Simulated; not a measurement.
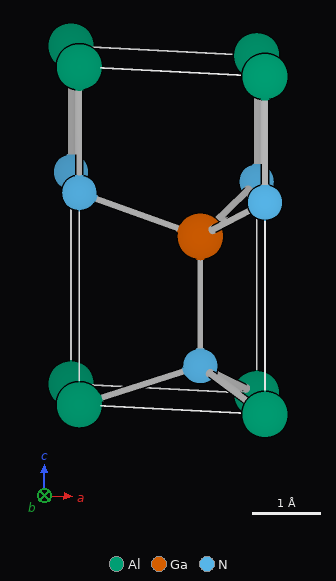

Normal modes of solid AlGaN2 relaxed at 7 GPa, space group P3m1 (No. 156), at the zone centre. A ball-and-stick model of the cell of the calculation, seen from a free direction.

Computed with DFT LDA, scalar-relativistic, plane waves, PAW.

Input
```yaml
crystal:
  lattice:
    - [3.0870334639, 0.0, 0.0]
    - [-1.543516732, 2.6734494021, 0.0]
    - [0.0, 0.0, 4.9979540043]
  atoms:
    - { symbol: Al, position: [0.0, 0.0, 0.9996776262] }
    - { symbol: Ga, position: [0.6666666667, 0.3333333333, 0.4970950295] }
    - { symbol: "N", position: [0.6666666667, 0.3333333333, 0.1126988324] }
    - { symbol: "N", position: [0.0, 0.0, 0.6269285218] }
basis:
  ecutwfc: 420
kpoints:
  mp_grid: { grid: [12, 12, 6] }
hamiltonian:
  xc: lda
scf:
  occupations: { method: fixed }
output:
  eigenvalues: true
phonons:
  method: dfpt
  dielectric: true
  rigid_motions: translations
  eigenvectors: true
```

Launched with:
```bash
dft run input.yaml --threads 1 --pin off --max-ram 3072MiB --backend cpu --events-out ev --progress --plain --runs-dir out
```

Frequencies are those without the non-analytic (LO–TO) term.

**List the optical modes.**

The calculation's cell holds 4 atoms, so there are 9 optical modes, in 6 levels. The optical modes span 3E + 3A₁. No level is unstable.

```
level  symmetry  frequency (cm⁻¹)                    activity
    1         E               183  infrared- and Raman-active
    2        A₁               440  infrared- and Raman-active
    3         E               606  infrared- and Raman-active
    4        A₁               631  infrared- and Raman-active
    5         E               686  infrared- and Raman-active
    6        A₁               745  infrared- and Raman-active
```

The displacement patterns (one member of each degenerate set):

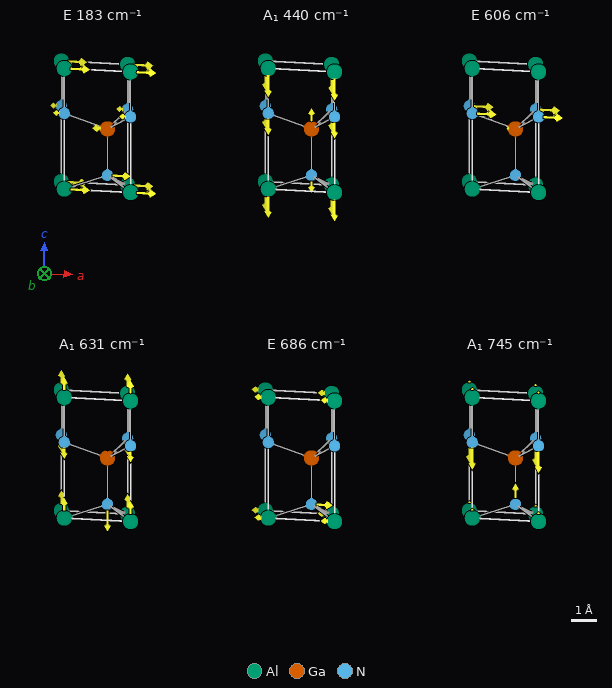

The LDA phonon run behind this took 2.7 min of wall time on one thread of Intel Xeon 6975P-C (Granite Rapids), with a peak memory of 1.4 GiB. The host was shared, so the time is rough. The program was a development build.
